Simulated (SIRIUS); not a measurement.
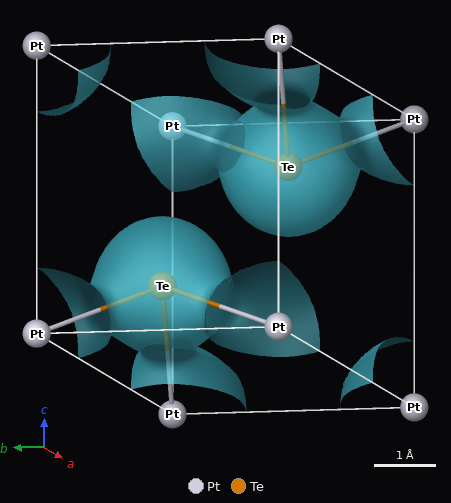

*Te$_{2}$Pt. Isosurface of the electron density at 0.4 e/Å³ (cyan), seen at an oblique angle. Sticks mark near contacts.*

Space group P-3m1; not relaxed (largest force 0.7 eV/Å).

Computed with SIRIUS, Kohn-Sham DFT of a periodic cell, PBEsol, all-electron FP-LAPW.

The calculation treats all electrons.

Input

```
{
  "control": {
    "processing_unit": "cpu",
    "std_evp_solver_name": "lapack",
    "gen_evp_solver_name": "lapack",
    "verbosity": 2,
    "print_forces": true,
    "ortho_rf": true,
    "use_second_variation": true,
    "rmt_max": 3.0,
    "num_bands_to_print": 24,
    "save_wf": true
  },
  "parameters": {
    "electronic_structure_method": "full_potential_lapwlo",
    "xc_functionals": ["XC_GGA_X_PBE_SOL", "XC_GGA_C_PBE_SOL"],
    "core_relativity": "dirac",
    "valence_relativity": "iora",
    "num_fv_states": 50,
    "smearing": "fermi_dirac",
    "smearing_width": 0.0018374661,
    "pw_cutoff": 20,
    "gk_cutoff": 3.74,
    "lmax_apw": 11,
    "lmax_rho": 8,
    "lmax_pot": 8,
    "num_mag_dims": 0,
    "auto_rmt": 0,
    "ngridk": [8, 8, 5],
    "shiftk": [0, 0, 0],
    "num_dft_iter": 80,
    "energy_tol": 1e-07,
    "density_tol": 1e-05,
    "use_symmetry": true
  },
  "settings": {"tol_ne": 1e-10},
  "iterative_solver": {"type": "exact"},
  "mixer": {"type": "anderson", "beta": 0.5, "max_history": 8},
  "unit_cell": {
    "lattice_vectors": [[7.5778017597, 0.0, 0.0], [-3.7889008799, 6.5625688288, 0.0], [0.0, 0.0, 9.8284655742]],
    "atom_types": ["Pt", "Te"],
    "atom_files": {"Pt": "Pt.json", "Te": "Te.json"},
    "atoms": {"Pt": [[0.0, 0.0, 0.0]], "Te": [[0.6666666667, 0.3333333333, 0.75], [0.3333333333, 0.6666666667, 0.25]]}
  }
}
```

Run with:

```sh
OMP_NUM_THREADS=1 sirius.scf --input=sirius_start.json --output=start.json
OMP_NUM_THREADS=1 sirius.scf --input=sirius.json --output=output.json --task=1
```

Below, planes, directions and counts refer to the conventional cell (a = 4.01 Å, b = 4.01 Å, c = 5.20 Å, α = 90.00°, β = 90.00°, γ = 120.00°).

What does this surface tell about the bonding?

At this value the density is joined into sheets. It bridges the sampled Te–Pt (2.66 Å) contacts, where the density stays above the isovalue. On the grid the lowest density along these lines, outside the cores, is 0.52 e/Å³ (Te–Pt, 2.66 Å).

A run of the PBEsol single point behind this (3 atoms in its input) took 2.4 min on one thread of Intel Xeon 6975P-C (Granite Rapids). The host was shared with other jobs.
